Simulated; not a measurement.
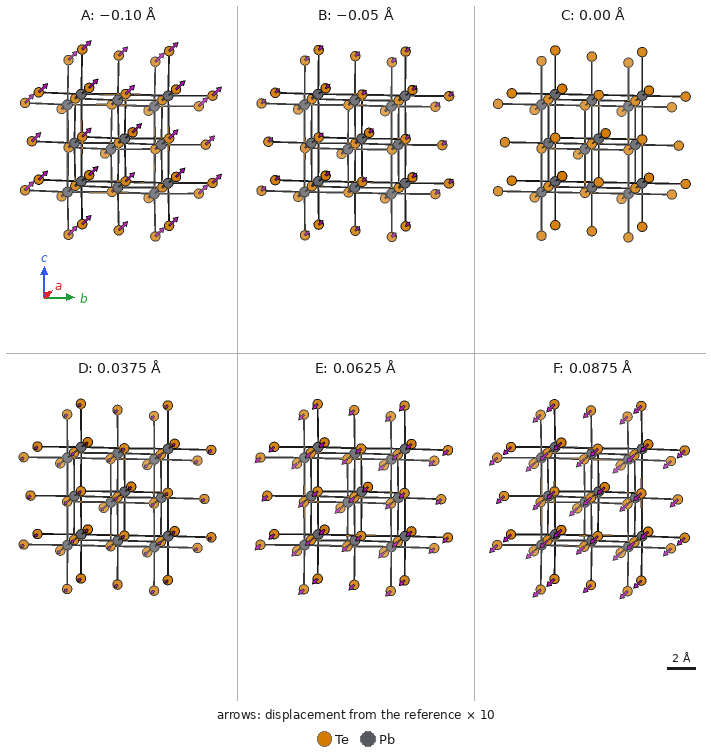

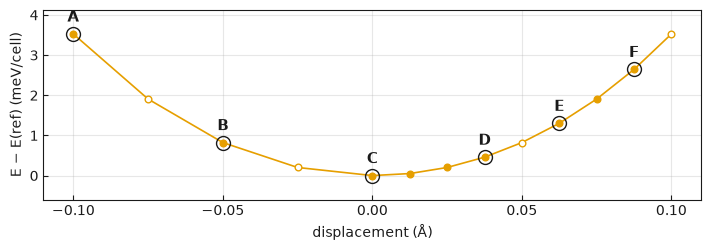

A scan of crystalline TePb (Fm-3m): the whole Te sublattice is shifted rigidly, towards the nearest copy of atom 1 (Te) at 4.564 Å, all else fixed. The lettered frames are marked on the plot. Hollow markers are points alike by symmetry, not computed again. A ball-and-stick model of the conventional cell (4 times the calculation's cell), seen along the a axis, with a slight tilt. Purple arrows: displacements from the reference. Lengths and directions refer to the drawn axes.

Level of theory: DFT PBE, scalar-relativistic, plane waves, PAW. (plane-wave cutoff 420 eV; k-point mesh 8 × 8 × 8; occupations gaussian; smearing width 0.05 eV; no spin polarisation). Energies (free energies at the smearing named) are counted from the cell as listed in its source, which wasn't relaxed.

### Describe the profile.

Of the computed points the lowest is at the displacement 0.00 Å, 0.00 meV/cell. The curvature at zero is about 0.64 eV/Å² per cell. The well is symmetric. At the highest point the shortest interatomic distance is 3.16 Å, against 3.23 Å in the reference. The distortion takes the space group from Fm-3m to Imm2.

The computed points:

```tsv
displacement (Å)	E − E(ref) (meV/cell)
−0.1000	3.52
−0.0750	1.90
−0.0500	0.82
−0.0250	0.20
0.0000	0.00
0.0125	0.05
0.0250	0.20
0.0375	0.46
0.0500	0.82
0.0625	1.30
0.0750	1.90
0.0875	2.64
0.1000	3.52
```

Points that are alike by symmetry were computed once.

Time and hardware: 9 of the runs behind this (PBE single point; inputs of 2 atoms) took 3.5 to 16 s of wall time each (median 12 s), on one thread of Arm Neoverse V1. Launch command: `dft run input.yaml --threads 1 --pin off --max-ram 2560MiB --backend cpu --events-out ev --progress --plain --runs-dir out`. The hosts were shared with other jobs. The program was a development build.
